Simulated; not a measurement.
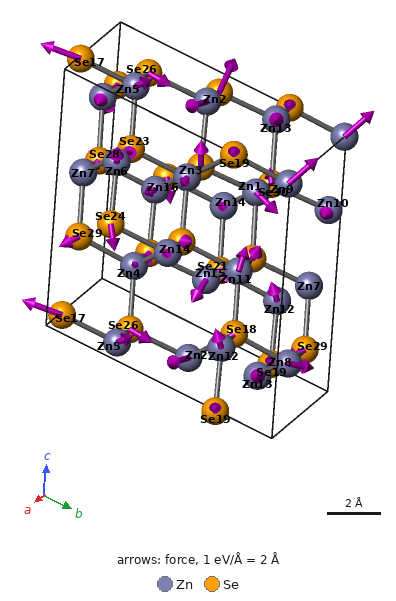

Starting geometry of solid ZnSe (set up in P1) with the computed forces as purple arrows. The picture is a ball-and-stick view of the cell of the calculation, seen slightly off an axis.

Level of theory: DFT PBE, scalar-relativistic, plane waves, PAW.

The input:
```yaml
crystal:
  lattice:
    - [5.7317610629, 5.7317610629, 5.7317610629]
    - [-5.7317610629, 5.7317610629, -5.7317610629]
    - [-5.7317610629, -5.7317610629, 5.7317610629]
  atoms:
    - { symbol: Zn, position: [0.4953051018, 0.7437972917, 0.7544973642] }
    - { symbol: Zn, position: [0.4925266937, 0.5048505111, 0.0028657887] }
    - { symbol: Zn, position: [0.7515028929, 0.5014726903, 0.7531903921] }
    - { symbol: Zn, position: [0.5000553417, 0.2453116133, 0.2481842268] }
    - { symbol: Zn, position: [0.7521176133, 0.2533530021, -0.00032765] }
    - { symbol: Zn, position: [-0.0057182188, 0.250039342, 0.7454374937] }
    - { symbol: Zn, position: [0.4969941424, -0.0013122374, 0.5030387818] }
    - { symbol: Zn, position: [0.7516191902, -0.0095628218, 0.242593923] }
    - { symbol: Zn, position: [-0.0030274394, -0.0082827841, -0.0102655524] }
    - { symbol: Zn, position: [0.2484694816, 0.0031446162, 0.7547149638] }
    - { symbol: Zn, position: [0.755924229, 0.7512328625, 0.4977680338] }
    - { symbol: Zn, position: [0.0017416431, 0.7561865427, 0.2460127993] }
    - { symbol: Zn, position: [0.2454340919, 0.7504251914, -0.0037915335] }
    - { symbol: Zn, position: [0.0004797457, 0.4977293146, 0.502368879] }
    - { symbol: Zn, position: [0.2496483268, 0.5013629483, 0.2603132094] }
    - { symbol: Zn, position: [0.2503582675, 0.2556977378, 0.5044324681] }
    - { symbol: Se, position: [0.7526718264, 0.0100614471, -0.0004447266] }
    - { symbol: Se, position: [0.7535485605, 0.7516924461, 0.2527243612] }
    - { symbol: Se, position: [1.0014280978, 0.7501222566, -0.0031940461] }
    - { symbol: Se, position: [0.7452259811, 0.4964706105, 0.4980459353] }
    - { symbol: Se, position: [1.0058150316, 0.5019400505, 0.2540117216] }
    - { symbol: Se, position: [0.2506779423, 0.4994740411, -0.0084333258] }
    - { symbol: Se, position: [0.75415691, 0.2535374155, 0.754709462] }
    - { symbol: Se, position: [0.9954257065, 0.2441743971, 0.5016048722] }
    - { symbol: Se, position: [0.2553435215, 0.2506331703, 0.2558772731] }
    - { symbol: Se, position: [0.4986108434, 0.2465548587, 0.0013446111] }
    - { symbol: Se, position: [1.0114310168, 0.0090513067, 0.7607341283] }
    - { symbol: Se, position: [0.2492973026, 0.0057858396, 0.5069459814] }
    - { symbol: Se, position: [0.5016080645, 0.001791727, 0.2559087085] }
    - { symbol: Se, position: [0.2489397423, 0.7518446382, 0.7454570629] }
    - { symbol: Se, position: [0.5000299165, 0.7494578971, 0.4992566016] }
    - { symbol: Se, position: [0.4977684498, 0.4998862638, 0.747231648] }
basis:
  ecutwfc: 420
  xc_grid: 2
kpoints:
  mp_grid: { grid: [2, 2, 2], shift: [0.5, 0.5, 0.5] }
hamiltonian:
  xc: pbe
scf:
  occupations: { method: gaussian, width: 0.02 }
output:
  forces: true
  stress: false
  eigenvalues: true
relax:
  adjacent_minimum: "off"
  f_tol: 0.03
  max_steps: 25
```

Launched with:
```bash
dft run input.yaml --threads 8 --pin off --max-ram 14336MiB --backend cpu --events-out ev --progress --plain --runs-dir out
```

Is this structure relaxed? If not, where do the atoms go?

It isn't relaxed: the largest force vector, on Se22, is 1.05 eV/Å. The final displacements follow the starting forces only in part (cosine between the two patterns 0.82). The atom that moves furthest is Zn8 (0.11 Å roughly along [0 1 1]). Largest moves by element: Zn 0.11 Å, Se 0.10 Å. The cell doesn't change. Some distances before and after: Zn15–Se22 2.665 → 2.484 Å, Zn2–Se22 2.348 → 2.479 Å, Zn9–Se25 2.594 → 2.483 Å, Zn2–Se26 2.580 → 2.483 Å. Bond angles that change, for instance: Se17–Zn8–Se18 115.6° → 109.5°, Zn1–Se17–Zn8 103.6° → 109.5°, Se24–Zn8–Se29 104.2° → 109.5°. The space group (tolerance 0.01 Å) goes from P1 (No. 1) to F-43m (No. 216). After 2 accepted moves (3 points after the start) the energy has fallen by 14.5 meV per atom. Largest force component: 0.84 eV/Å at the start, 0.0084 eV/Å at the end. 1 step only repeated the SCF at the same geometry. The run took 73 s on 8 threads of Arm Neoverse V2, on a shared host, peak memory 3.9 GiB.
